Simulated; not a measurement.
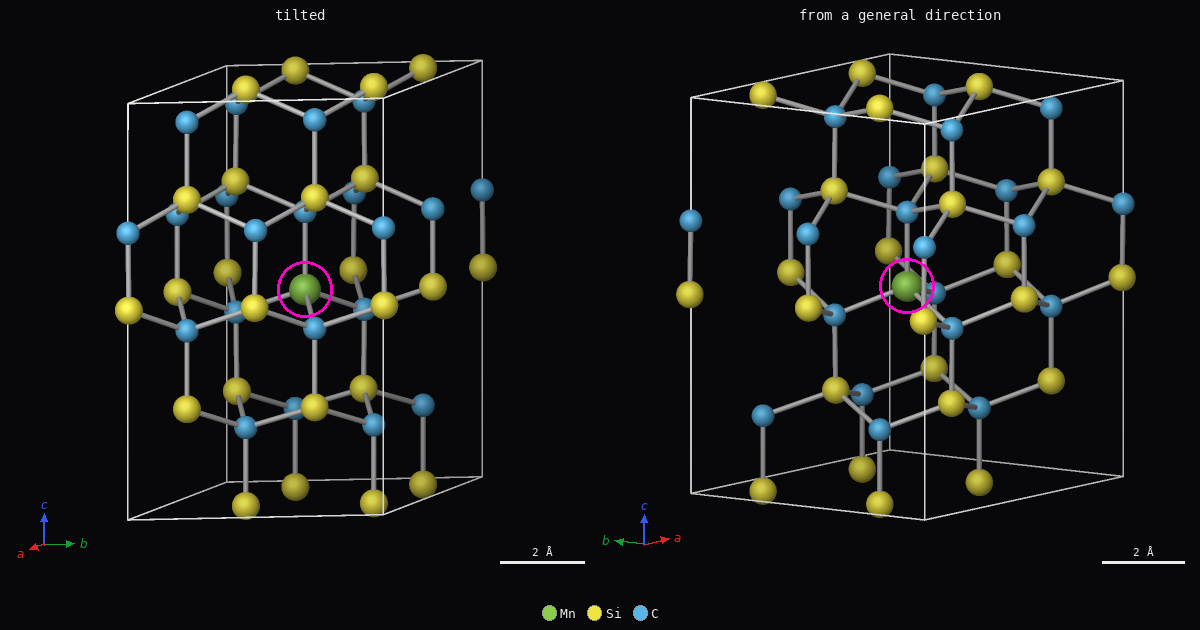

The image is a ball-and-stick drawing of a crystal, viewed slightly off an axis and from a general direction. Thin lines show the supercell, with boundary atoms drawn in all their periodic places. The host is SiC, in a cell of 32 sites, and the cell carries a charge of +1. A ring marks the defect's site.

> Describe the defect.

Manganese on a silicon site (a substitutional impurity). It is bonded to four C in a tetrahedral arrangement at about 1.9 Å.

Electronic-structure method: unnamed code, DFT PBE, scalar-relativistic, plane waves, PAW. Parameters: a plane-wave cutoff of 420 eV, k-grid 2×2×2, Gaussian smearing of 0.01 eV, collinear spins.

> Is there a net moment in the defective cell?

Yes, a net moment of 2.0 μB per cell in this solution.

The atoms were relaxed in the host's cell with the program, DFT PBE, scalar-relativistic, plane waves, PAW.

Run time: the PBE relaxation behind this (32 atoms in its input) needed 20 s of wall time on 4 threads of Intel Xeon 6975P-C (Granite Rapids), with a peak memory of 1.2 GiB. The machine was shared, and the program was a development build.
